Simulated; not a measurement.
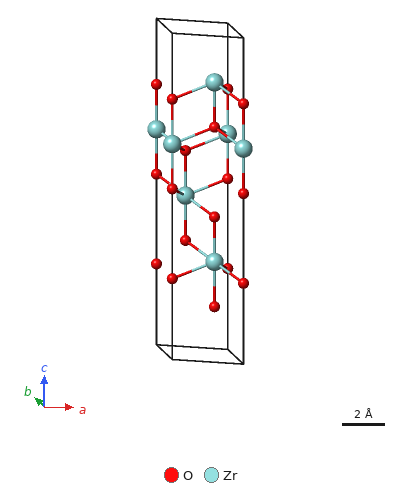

*The structure as given in the input (ball-and-stick view of the cell of the calculation, seen slightly off an axis).*

# Single-point calculation of ZrO$_{2}$ (part 1 of 3)

- system: ZrO$_{2}$ (slab, 12 atoms in the cell)
- method: DFT r2SCAN, scalar-relativistic, plane waves, PAW, no spin polarisation

The structure derives from an entry of the Crystallography Open Database. It belongs to a series of runs on one base structure; here: vacuum: 5. Figures and captions count atoms from 1; the log counts them from 0 in places.

**Input**
```yaml
crystal:
  lattice:
    - [3.5987746934, 0.0, 0.0]
    - [-1.7993873467, 3.116630307, 0.0]
    - [0.0, 0.0, 16.0189521227]
  atoms:
    - { symbol: O, position: [0.6666666667, 0.3333333333, 0.1560651396] }
    - { symbol: O, position: [0.0, 0.0, 0.2477811024] }
    - { symbol: Zr, position: [0.6666666667, 0.3333333333, 0.2936390838] }
    - { symbol: O, position: [0.3333333333, 0.6666666667, 0.3394970652] }
    - { symbol: O, position: [0.6666666667, 0.3333333333, 0.4312130279] }
    - { symbol: Zr, position: [0.3333333333, 0.6666666667, 0.4770710093] }
    - { symbol: O, position: [0.0, 0.0, 0.5229289907] }
    - { symbol: O, position: [0.3333333333, 0.6666666667, 0.6146449535] }
    - { symbol: Zr, position: [0.0, 0.0, 0.6605029348] }
    - { symbol: O, position: [0.6666666667, 0.3333333333, 0.7063609162] }
    - { symbol: O, position: [0.0, 0.0, 0.798076879] }
    - { symbol: Zr, position: [0.6666666667, 0.3333333333, 0.8439348604] }
basis:
  ecutwfc: 500
kpoints:
  mp_grid: { grid: [9, 9, 1] }
hamiltonian:
  xc: r2scan
scf:
  occupations: { method: gaussian, width: 0.05 }
output:
  forces: true
  stress: true
  eigenvalues: true
efield:
  axis: 3
  dipole_correction: true
  ramp_width: 0.04
```

Machine: 1 thread of Arm Neoverse V2, 24 GiB of memory available, shared host.

Run as:
```bash
dft run input.yaml --threads 1 --pin off --max-ram 2560MiB --backend cpu --events-out ev --progress --plain --runs-dir out
```

**The program's output**
```
Engine: dft, aarch64-unknown-linux-gnu
Pseudopotentials: kind: paw
Pseudopotential: O, paw, valence charge 6, recommended cutoff 500 eV (meta_gga), O.paw
Pseudopotential: Zr, paw, valence charge 12, recommended cutoff 500 eV (meta_gga), Zr.paw
Functional definition: r2SCAN
  parameter k0 = 0.174
  parameter k1 = 0.065
  parameter a1 = 4.9479
  exchange = r2scan_x(k0 = k0, k1 = k1, a1 = a1)
  correlation = r2scan_c
Crystal: 12 atoms, lattice volume = 179.669 Å³
Basis set: ecut = 500 eV, 4583 PW (Γ), exchange–correlation on 108×108×480 points (64 copies of the dense FFT grid, shifted against one another)
Bands: 60, of which v1, the nominal top of the filled ones, is band 48 counted from 1 (47 counted from 0)
Symmetry: 6 space group operations
Space group: P3m1 (ITA 156), of the structure as read, at distance tolerance 5.6e-5 Å
k-points: 12 of 81 (time reversal used)
Non-local potential: O, projectors of the file, l = 0: 2, l = 1: 2, l = 2: 1
Non-local potential: Zr, projectors of the file, l = 0: 3, l = 1: 2, l = 2: 2, l = 3: 2
PAW form: soft (Blöchl's): semilocal exchange-correlation on the pseudo side does not see the compensation charge
PAW frozen core: O, regenerated for the run's functional (the file was generated under x = pbe(κ = 0.804, μ = 0.2195149727645171), c = pbe(β = 0.06672455060314922))
PAW frozen core: Zr, regenerated for the run's functional (the file was generated under x = pbe(κ = 0.804, μ = 0.2195149727645171), c = pbe(β = 0.06672455060314922))
PAW one-centre angular grid: O, 302 points (default); XC on 160 Gauss nodes
PAW one-centre angular grid: Zr, 590 points (default); XC on 160 Gauss nodes
Initial density: superposition of atomic densities (neutral atoms: chi_scale 0, normalization atom), corrected by the library's trained network
Initial wavefunctions: pseudopotential atomic-orbital guess
Functional: x = r2scan, c = r2scan; τ floored in thin density (d = 2e-4 eV/Å³)
```

Cost: the r2SCAN single point behind this (12 atoms in its input) took 83 s (wall time) on one thread of Arm Neoverse V2. The machine was shared, and the program was a development build.
